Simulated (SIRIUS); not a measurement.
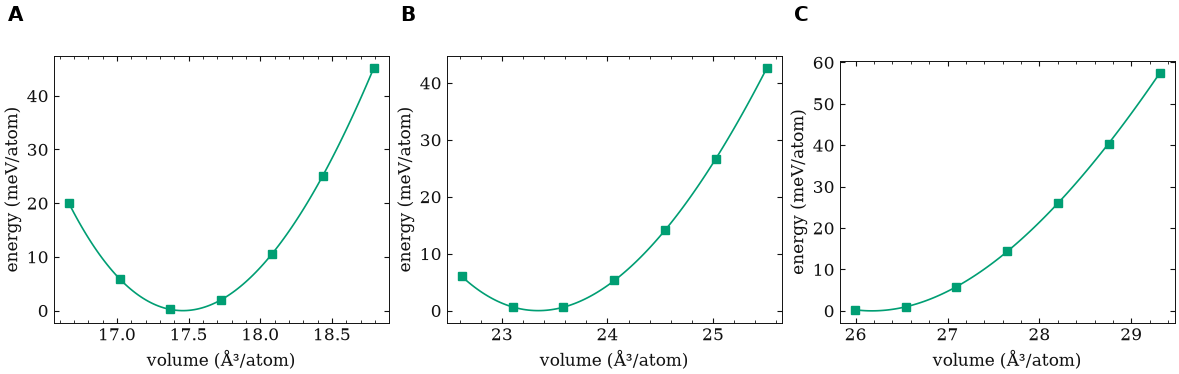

Each panel shows the energy against volume for one of these solids: MoS₂, R3m (No. 160); Sn, I4_1/amd (No. 141); SnS₂, P6_3mc (No. 186).

Calculation (SIRIUS 7.12.0): all-electron LAPW DFT, no spin polarisation; energies at scaled volumes of the given cell, shape and fractions fixed, counted from the fit's minimum, third-order Birch-Murnaghan fit. Level: LDA.

Match the panels to the solids.

A is MoS₂ (energy from 0.24 meV/atom to 45.10 meV/atom, V0 17.46 Å³/atom, B0 163 GPa); B is SnS₂ (energy from 0.58 meV/atom to 42.58 meV/atom, V0 23.34 Å³/atom, B0 80.7 GPa); C is Sn (energy from 0.32 meV/atom to 57.49 meV/atom, V0 26.18 Å³/atom, B0 62.2 GPa).

For MoS₂, limits of the calculation: shape and atomic fractions are frozen while scaling, which makes layered, chain and framework solids too stiff.

For Sn, limits of the calculation: shape and atomic fractions are frozen while scaling, which makes layered, chain and framework solids too stiff.

For SnS₂, limits of the calculation: shape and atomic fractions are frozen while scaling, which makes layered, chain and framework solids too stiff.

Run times: 3 timed runs behind this (LDA equation of state; inputs of 2 to 6 atoms) took 8 to 35 min of wall time each, on 1 to 2 threads of Arm Neoverse V1. The hosts were shared with other jobs, which can slow a run.
